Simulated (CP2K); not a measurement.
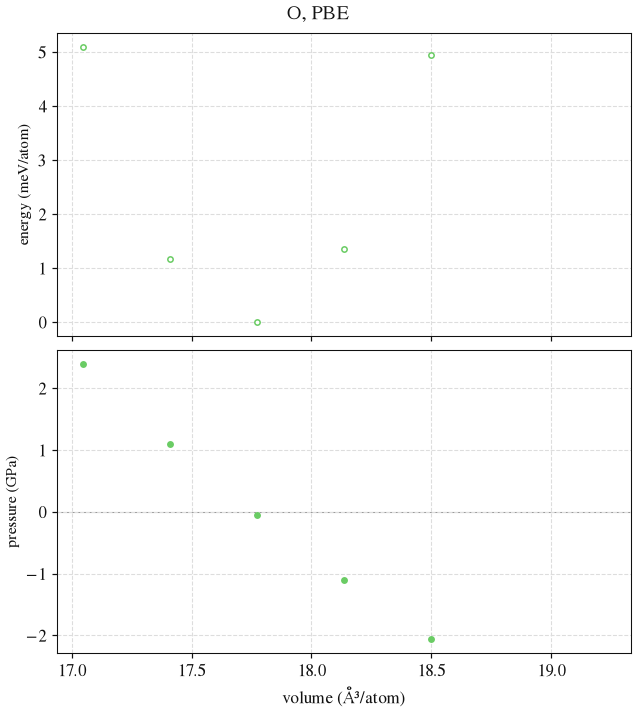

The plot gives the computed energy and pressure against volume for O, space group R-3m (No. 166).

Cell as given: a = 4.203 Å, b = 4.203 Å, c = 4.203 Å, α = 46.97°, β = 46.97°, γ = 46.97°; 2 atoms.

Calculation (CP2K 2026.2): DFT in Gaussian orbitals with a plane-wave density, no spin polarisation; energies at scaled volumes of the given cell, shape and fractions fixed, counted from the fit's minimum, third-order Birch-Murnaghan fit. Level: PBE.

- k mesh: 9×9×9
- occupations: Fermi–Dirac
- smearing width: 0.05 eV
- potentials: GTH PBE with UZH TZVP basis
- density cutoff: 8163 eV
- program settings: ngrids 5, basis sets O TZVP-MOLOPT-PBE-GTH-q6, cutoff ry 600 Ry, rel cutoff ry 60 Ry

The points at volume 18.86 Å³/atom and 19.22 Å³/atom are left out of the plot. What values does the calculation give there?

```
volume (Å³/atom)  energy (meV/atom)  pressure (GPa)
           18.86              10.59           -2.91
           19.22              18.06           -3.68
```

Caveats: spin is off for a triplet molecule; the atomic fractions, and in a volume scan the shape, are frozen while scaling, which makes layered, chain and framework solids too stiff.

The PBE equation of state behind this (2 atoms in its input) took 82 s of wall time on one thread of Arm Neoverse V1. The host was shared with other jobs.
